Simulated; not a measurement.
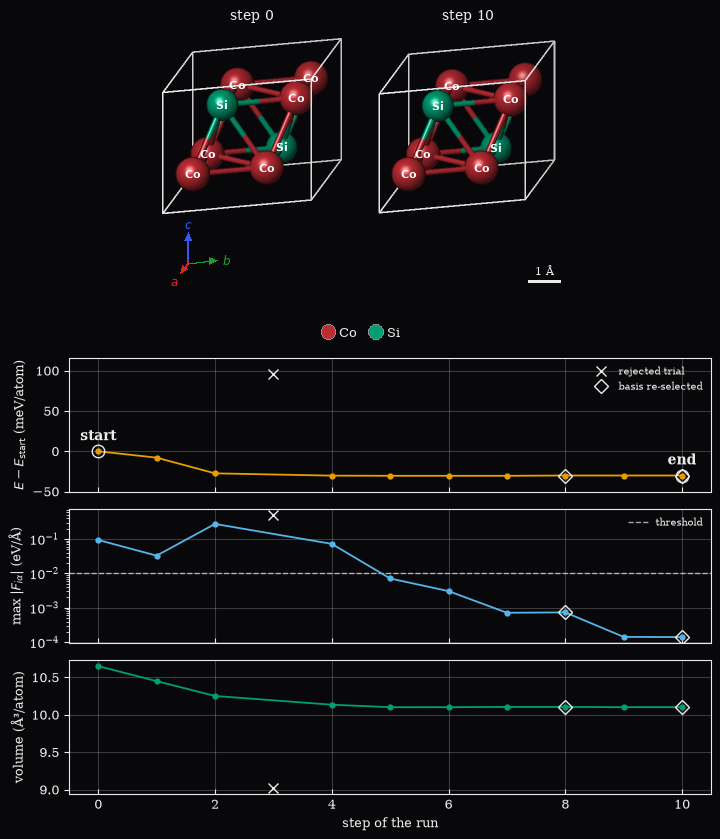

First and last geometry of a relaxation of a crystal of Co₃Si (set up in P6_3/mmc), with the history of the run. The picture is a ball-and-stick view of the cell of the calculation, seen slightly off an axis.

Case: relaxed functional: PBEsol.

All numbers below come from DFT PBEsol, scalar-relativistic, plane waves, PAW. Settings: plane-wave cutoff 420 eV; k-point mesh 12 × 12 × 10; occupations gaussian; smearing width 0.1 eV; collinear spin; cell and atoms relaxed; force threshold 0.01 eV/Å; at most 60 steps.

Did the run converge, and what did it change?

It converged. Over 7 accepted moves (10 points after the start) the energy falls by 30.1 meV per atom. Largest force component: 0.094 eV/Å at the start, 0.00014 eV/Å at the end. The pressure goes from −8.09 to 0.00 GPa. The line search rejected the trial step at point 3 of the run, counted from 0. The SCF was repeated twice at an unchanged geometry on a basis and grid sized afresh for the cell, which shifted the energy by 0.4 meV per atom at most. The largest moves relative to the cell, 0.009 Å, are those of Co atoms. Si stays in place. The drawn cell changes as follows: a = b 4.976 → 4.889 Å (−1.8 %), c 3.973 → 3.904 Å (−1.7 %); the volume changes by −5.1 %. Near-neighbour distances that change, for instance: Co–Co 2.500 → 2.441 Å, Co–Co 2.456 → 2.408 Å, Co–Si 2.488 → 2.445 Å, Co–Si 2.447 → 2.410 Å. The space group stays P6_3/mmc (No. 194). The program noted that the starting moments weren't kept.

Time and hardware: the PBEsol cell relaxation behind this (8 atoms in its input) needed 13 min (wall time) on 2 threads of Intel Xeon at 2.7 GHz, with a peak memory of 1.2 GiB. Command: `dft run input.yaml --threads 2 --pin off --max-ram 5120MiB --backend cpu --events-out ev --progress --plain --runs-dir out`. The host was shared with other jobs. The program was a development build.
